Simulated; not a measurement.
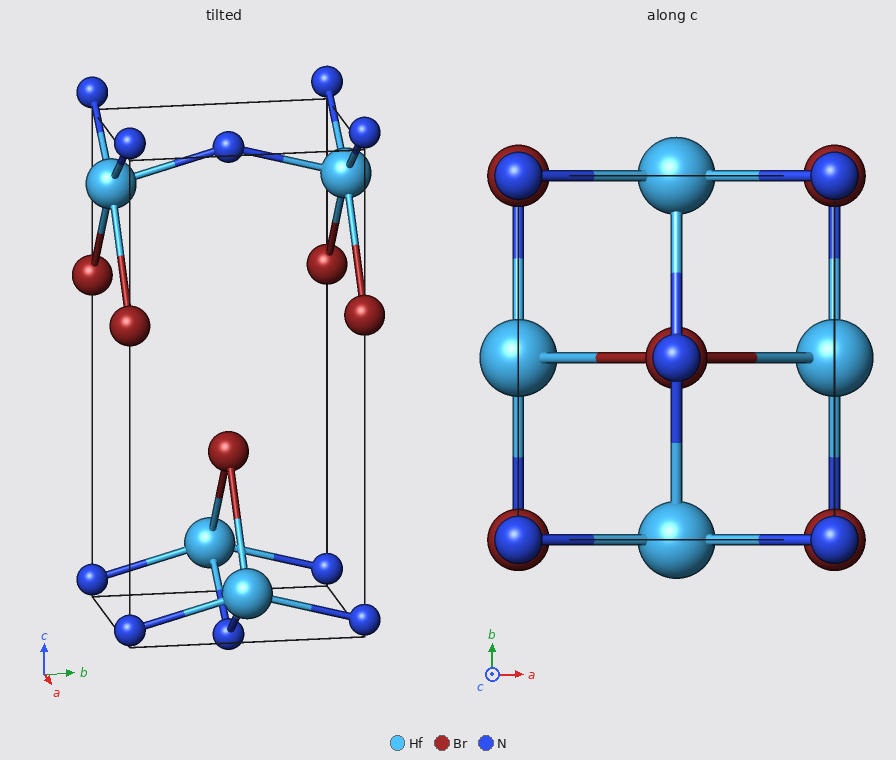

An orthographic ball-and-stick view of the structure, slightly off an axis and along the c axis. The conventional unit cell is outlined; an atom on or near a face, edge or corner is repeated at each equivalent position.

HfBrN, space group Pmmn (No. 59), a = 3.559 Å, b = 4.099 Å, c = 8.638 Å, α = 90.00°, β = 90.00°, γ = 90.00°. Provenance: a structure as deposited in the Crystallography Open Database. Earlier steps of the study may have refined or changed the cell and positions. A calculation with the program used it as input.

This one geometry was computed with an electronic-structure code (DFT, plane waves, PAW) at six levels of theory: HSE06, LDA, PBE, PBE0, PBE with spin-orbit coupling and r2SCAN.

**Which level gives the highest pressure at this volume, and what does that say about its equilibrium volume?**

Highest: PBE (3.0 GPa) and PBE with spin-orbit coupling (2.8 GPa), which points to the largest equilibrium volume. Lowest, with the smallest volume: LDA (-3.7 GPa). Levels within 0.5 GPa of each other can't be told apart.

**How does the band gap change with the level of theory?**

LDA: a gap of 1.98 eV, direct; PBE: a gap of 2.12 eV, direct; PBE with spin-orbit coupling: a gap of 2.13 eV, direct; r2SCAN: a gap of 2.52 eV, direct; HSE06: a gap of 3.23 eV, direct; PBE0: a gap of 3.95 eV, direct.

**Collect the results in a table.**

| level | cutoff (eV) | k-mesh of the run's cell | gap (eV) | pressure (GPa) |
| --- | --- | --- | --- | --- |
| HSE06 | 420 | 4×4×2 | 3.23 | 1.3 |
| LDA | 420 | 8×6×4 | 1.98 | -3.7 |
| PBE | 420 | 8×6×4 | 2.12 | 3.0 |
| PBE0 | 420 | 4×4×2 | 3.95 | 1.3 |
| PBE with spin-orbit coupling | 420 | 8×6×4 | 2.13 | 2.8 |
| r2SCAN | 500 | 8×6×4 | 2.52 | 1.0 |

Gaps are taken on the k-mesh, the band path or extra points of each run.

Cost: 6 timed runs behind this (inputs of 6 atoms) needed 18 s to 2.9 min of wall time each (median 69 s), on one thread of AMD EPYC 7R13 (Zen 3), plus one NVIDIA H100 GPU for 3 of the runs. For example: LDA single point, 18 s on one thread; PBE band structure, 26 s on one thread; r2SCAN single point, 37 s on one thread; PBE0 single point, 2.4 min on one NVIDIA H100 GPU, with one thread; HSE06 single point, 2.9 min on one NVIDIA H100 GPU, with one thread. Each time covers all that its run computed. The hosts were shared, and the program was a development build.
